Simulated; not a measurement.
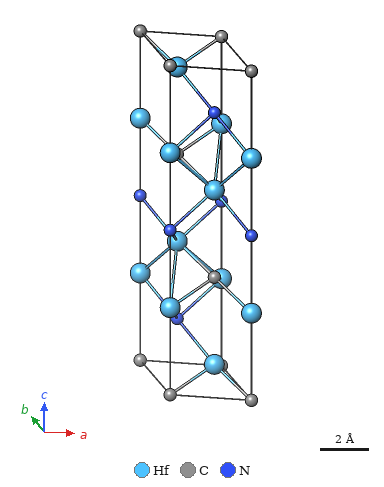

The image is a ball-and-stick drawing of a crystal, viewed from a general direction. The wireframe shows the conventional unit cell.

The material is Hf$_{2}$CN. Its lattice is rhombohedral (trigonal R), its space group R-3m (No. 166). Cell content 6 Hf, 3 C, 3 N; Z = 3. Every Hf atom has three C, three N and three Hf (about 2.3 Å to C, 2.5 Å to N, 2.9 Å to Hf) as neighbours. The C atoms are each bonded to six Hf in a distorted octahedral arrangement at about 2.3 Å. N is coordinated by six Hf in an octahedral arrangement at about 2.5 Å. Some metal-metal contacts may not be counted. The bonds build a three-dimensional framework.

The initial geometry was a structure listed in the Materials Project. The cell was then strained or its atoms displaced on purpose. It went into a calculation with the program.

At this level of theory the cell isn't at rest (stretched, at -9 GPa and forces up to 6.5 eV/Å), so its distances can differ from those at equilibrium, the more so the softer the solid.

Cost: the PBE single point behind this (4 atoms in its input) took 23 s on one thread (processor not recorded). The program was a development build.
